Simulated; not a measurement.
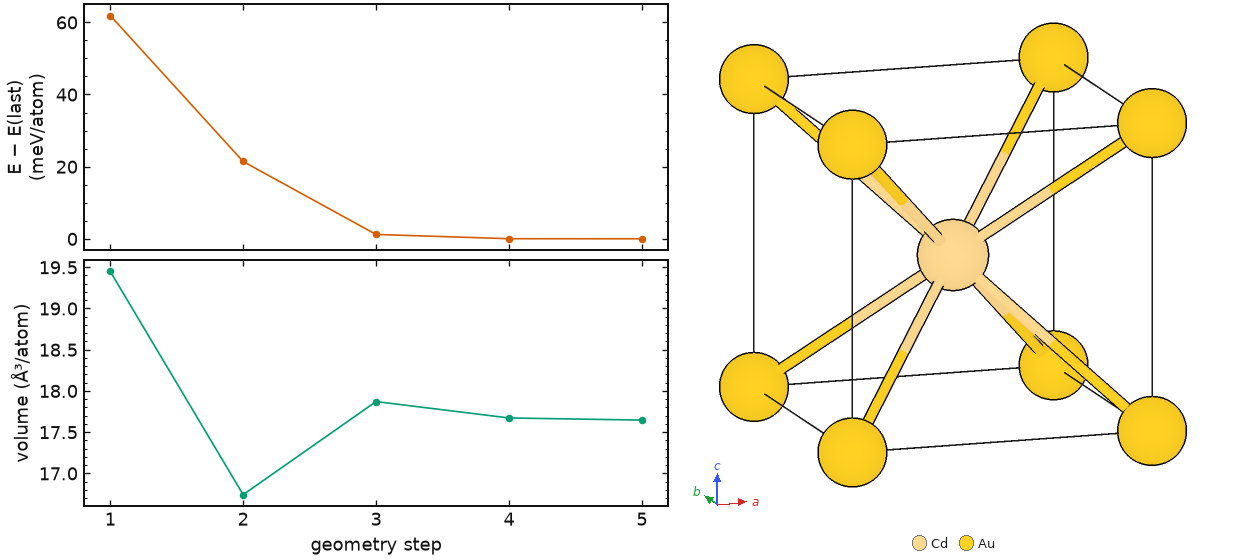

Beside the plot: the structure at the start.

History of a geometry optimisation. CdAu (Pm-3m, 2 atoms in the cell); DFT LDA, scalar-relativistic, plane waves, PAW; cutoff 420 eV, 12×12×12 k-mesh, Gaussian smearing of 0.1 eV. Atoms and cell relax. A closing SCF on a freshly chosen basis isn't drawn.

The optimisation met its thresholds at geometry 5, counting the start as the first. The energy fell by about 62 meV/atom from the first step to the last. All forces vanish by symmetry, so only the cell moves. The volume shrinks from 19.4 to 17.6 Å³ per atom (−9 %), overshooting to 16.7 at step 2.

Run time: the LDA cell relaxation behind this (2 atoms in its input) needed 11 s on one thread of Intel Xeon Platinum 8559C (Emerald Rapids). The host was shared, so the time is rough. The program was a development build.
